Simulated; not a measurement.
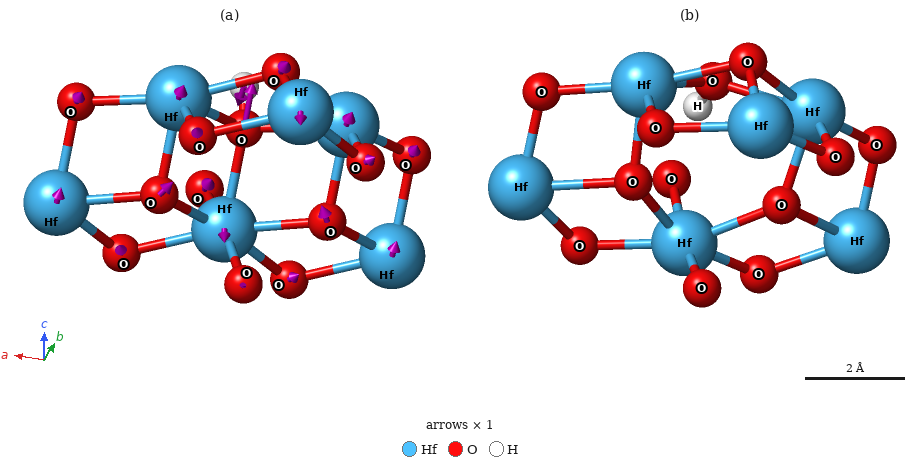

The structure of a slab of composition Hf$_{10}$HO$_{20}$ (cut from the Fm-3m phase) before (left) and after (right) a constrained relaxation, at one scale. The purple arrows give the displacements, at their true length.

A ball-and-stick model of the atoms within 4.2 Å of the atom that moves most (axes of the 1 × 2 repeat of the cell, outlined in the plane, without the vacuum (origin shifted)), seen from a free direction.

Case: H put at a top O site. The slab is the (1 1 0) face of HfO2 with H on it. 12 atoms are held fixed.

Method: DFT PBE+D3(BJ), scalar-relativistic, plane waves, PAW.

The input:
```yaml
crystal:
  lattice:
    - [7.1741418983, 0.0, 0.0]
    - [0.0, 5.0728843854, 0.0]
    - [0.0, 0.0, 26.1741418983]
  atoms:
    - { symbol: Hf, position: [0.25, 0.5, 0.3247479911] }
    - { symbol: Hf, position: [0.75, 0.5, 0.3247479911] }
    - { symbol: O, position: [0.5, 0.75, 0.3247479911] }
    - { symbol: O, position: [0.0, 0.75, 0.3247479911] }
    - { symbol: O, position: [0.5, 0.25, 0.3247479911] }
    - { symbol: O, position: [0.0, 0.25, 0.3247479911] }
    - { symbol: Hf, position: [0.5, 0.0, 0.3932711725] }
    - { symbol: Hf, position: [0.0, 0.0, 0.3932711725] }
    - { symbol: O, position: [0.75, 0.25, 0.3932711725] }
    - { symbol: O, position: [0.25, 0.25, 0.3932711725] }
    - { symbol: O, position: [0.75, 0.75, 0.3932711725] }
    - { symbol: O, position: [0.25, 0.75, 0.3932711725] }
    - { symbol: Hf, position: [0.75, 0.5, 0.4596120832] }
    - { symbol: Hf, position: [0.25, 0.5, 0.4596120832] }
    - { symbol: O, position: [0.0, 0.7496130632, 0.46219386] }
    - { symbol: O, position: [0.5, 0.7496130632, 0.46219386] }
    - { symbol: O, position: [0.0, 0.2503869368, 0.46219386] }
    - { symbol: O, position: [0.5, 0.2503869368, 0.46219386] }
    - { symbol: Hf, position: [0.0, 0.0, 0.5377006602] }
    - { symbol: Hf, position: [0.5, 0.0, 0.5377006602] }
    - { symbol: O, position: [0.25, 0.247877817, 0.5305814985] }
    - { symbol: O, position: [0.75, 0.247877817, 0.5305814985] }
    - { symbol: O, position: [0.25, 0.752122183, 0.5305814985] }
    - { symbol: O, position: [0.75, 0.752122183, 0.5305814985] }
    - { symbol: Hf, position: [0.25, 0.5, 0.5906703115] }
    - { symbol: Hf, position: [0.75, 0.5, 0.5906703115] }
    - { symbol: O, position: [0.5, 0.7407616926, 0.6006860598] }
    - { symbol: O, position: [0.0, 0.7407616926, 0.6006860598] }
    - { symbol: O, position: [0.5, 0.2592383074, 0.6006860598] }
    - { symbol: O, position: [0.0, 0.2592383074, 0.6006860598] }
    - { symbol: H, position: [0.0, 0.2592383074, 0.6381275929], spin: 1.0 }
basis:
  ecutwfc: 420
kpoints:
  mp_grid: { grid: [4, 5, 1] }
hamiltonian:
  xc: pbe
  dispersion: d3bj
scf:
  occupations: { method: gaussian, width: 0.05 }
output:
  forces: true
  eigenvalues: true
  populations: true
  write_density: true
  write_potential: true
  elf: true
  volumetric_format: npy
magnetization:
  spin_polarized: true
relax:
  adjacent_minimum: "off"
  f_tol: 0.03
  max_steps: 70
  constraints: [{ sites: [0, 1, 2, 3, 4, 5, 6, 7, 8, 9, 10, 11] }]
efield:
  axis: 3
  dipole_correction: true
  ramp_width: 0.04
```

Command:
```bash
dft run input.yaml --threads 4 --pin off --max-ram 10240MiB --backend cpu --events-out ev --progress --plain --runs-dir out
```

Q: What changed between the two?

A: The run was cut off at its time limit before the relaxation converged, so the last structure is only a point on the way. After 14 accepted moves (15 points after the start) the energy has fallen by 1.667 eV per cell of the calculation. The largest force component left free by the constraints goes from 2.5 to 1.1 eV/Å. The line search rejected the trial step at point 7 of the run, counted from 0. O30 moves most: 0.98 Å at 37° to the normal (+c side). Largest moves by element: O 0.98 Å, H 0.48 Å, Hf 0.39 Å. The lattice vectors keep their values. Some distances before and after: Hf19–O30 2.109 → 3.352 Å, Hf19–Hf25 3.402 → 3.874 Å, O17–Hf19 2.349 → 2.064 Å, Hf20–O21 2.198 → 2.358 Å. Near contacts open, among them: Hf19–O30 (2.11 → 3.35 Å). Among the angles between lasting bonds that change: Hf25–O30–H31 96.9° → 115.3°, Hf25–O30–Hf26 110.3° → 105.3°, Hf19–O28–Hf25 104.8° → 100.2°.

Limits of the set-up: the periodic images lie only 5.1 Å apart, so the values are limited by the cell's size.

Timing: the PBE+D3(BJ) relaxation behind this (31 atoms in its input) was stopped at its time limit after 2.2 h of wall time on 4 threads of Arm Neoverse V1, with a peak memory of 5.5 GiB. The host was shared, so the time is rough. The program was a development build.
